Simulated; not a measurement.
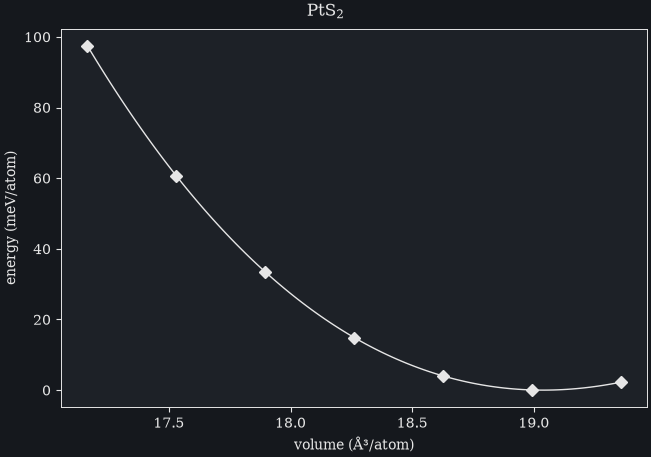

The figure shows the energy against volume for PtS₂, space group P-3m1 (No. 164).

Structure:
```yaml
crystal:
  lattice:
    - [3.54320, 0.00000, 0.00000]
    - [-1.77160, 3.06850, 0.00000]
    - [0.00000, 0.00000, 5.03880]
  atoms:
    - { symbol: Pt, position: [0.00000, 0.00000, 0.00000] }
    - { symbol: S, position: [0.66667, 0.33333, 0.77300] }
    - { symbol: S, position: [0.33333, 0.66667, 0.22700] }
```

Calculation: all-electron LAPW DFT, no spin polarisation; energies at scaled volumes of the given cell, shape and fractions fixed, counted from the fit's minimum, third-order Birch-Murnaghan fit. Level: PBEsol.

```csv
setting,value
k mesh,9×9×5
occupations,Fermi–Dirac
smearing width,0.05 eV
potentials,"all electron LAPW, scalar relativistic"
program settings,basis error eV/atom 0.001
```

This calculation gives: equilibrium volume 19.04 Å³/atom and bulk modulus 139 GPa.

Now S is replaced by Se on all its sites, which gives PtSe₂ in the same structure. The second calculation uses k mesh 8×8×5. Predict the effect.

The equilibrium volume rises from 19.04 to 20.59 Å³/atom (+8.1 %) and the bulk modulus falls from 139 to 127 GPa (−8.6 %).

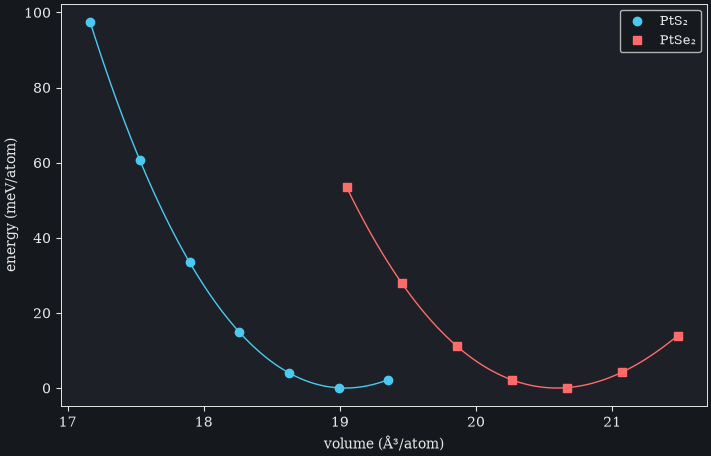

The two results together.

For both, limits of the calculation: spin-orbit coupling left out, heavy elements; the atomic fractions, and in a volume scan the shape, are frozen while scaling, which makes layered, chain and framework solids too stiff.

V0 and the bulk modulus come from third-order Birch–Murnaghan fits.

Of two timed runs behind this (PBEsol equation of state; inputs of 3 atoms), the shorter took 1.9 min of wall time and the longer 2.2 min, on 2 threads of Arm Neoverse V1. The hosts were shared with other jobs. The program was a development build.
